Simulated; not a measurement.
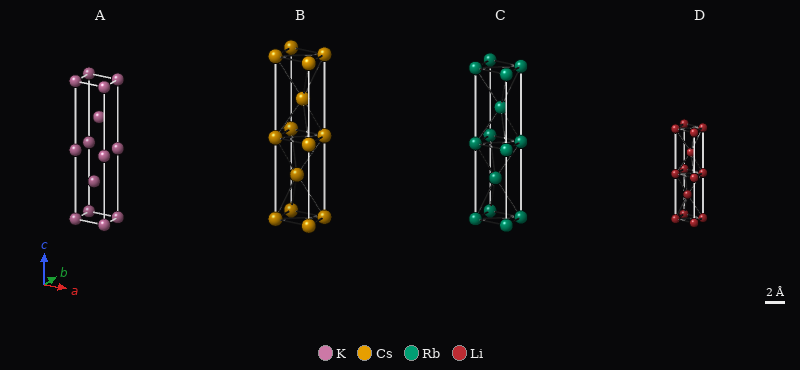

One structure type (space group P6_3/mmc for the parent) with different elements on its sites, each relaxed in cell and atoms to zero pressure (within 0.1 GPa). The picture is a ball-and-stick view of the cell of the calculation, seen slightly off an axis.

These are results of DFT PBE, scalar-relativistic, plane waves, PAW, not measurements. Set-up: plane-wave cutoff 420 eV; occupations gaussian; smearing width 0.1 eV; no spin polarisation. The k-mesh is chosen for each cell (12×12×4, 9×9×4, 15×15×4).

**Give the formulas, and rank the crystals by volume per atom, smallest first.**

D = Li (20.3 Å³), A = K (73.5 Å³), C = Rb (93.1 Å³), B = Cs (116.5 Å³).

**Which have a band gap?**

K: metallic; Cs: metallic; Rb: metallic; Li: metallic.

Cost: 4 of the runs behind this (PBE cell relaxation; inputs of 4 atoms) took 7 to 95 s of wall time each, on one thread of Arm Neoverse V2. The hosts were shared, so the times are rough. The program was a development build.
